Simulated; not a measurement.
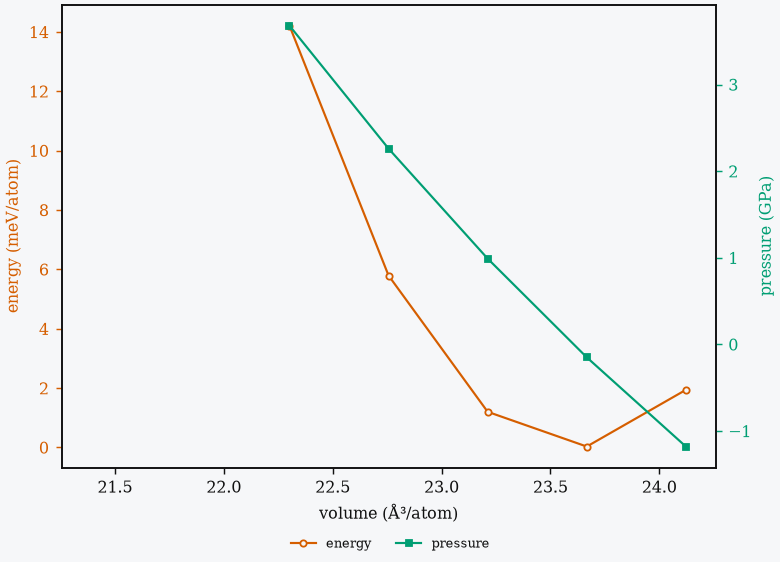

The figure shows the energy and pressure against volume for ZnSe, space group F-43m (No. 216).

Starting cell:
```yaml
crystal:
  lattice:
    - [0.00000, 2.83380, 2.83380]
    - [2.83380, 0.00000, 2.83380]
    - [2.83380, 2.83380, 0.00000]
  atoms:
    - { symbol: Se, position: [0.75000, 0.75000, 0.75000] }
    - { symbol: Zn, position: [0.00000, 0.00000, 0.00000] }
```

How it was computed, with an electronic-structure code: plane-wave DFT, no spin polarisation; energies at scaled volumes of the given cell, shape and fractions fixed, counted from the fit's minimum, third-order Birch-Murnaghan fit. Level: PBE.

- k mesh: 8×8×8
- occupations: Fermi–Dirac
- smearing width: 0.05 eV
- potentials: SPMS NC
- wave cutoff: 816.3 eV
- density cutoff: 3265 eV

The points at volume 21.39 Å³/atom and 21.85 Å³/atom are left out of the plot. What values does the calculation give there?

```json
{"volume (Å³/atom)": "21.39", "energy (meV/atom)": "44.24", "pressure (GPa)": "7.01"}
{"volume (Å³/atom)": "21.85", "energy (meV/atom)": "26.86", "pressure (GPa)": "5.25"}
```

The PBE equation of state behind this (2 atoms in its input) needed 15 s on 2 threads of AMD EPYC 7B13 (Zen 3). The host was shared, and the program was a development build.
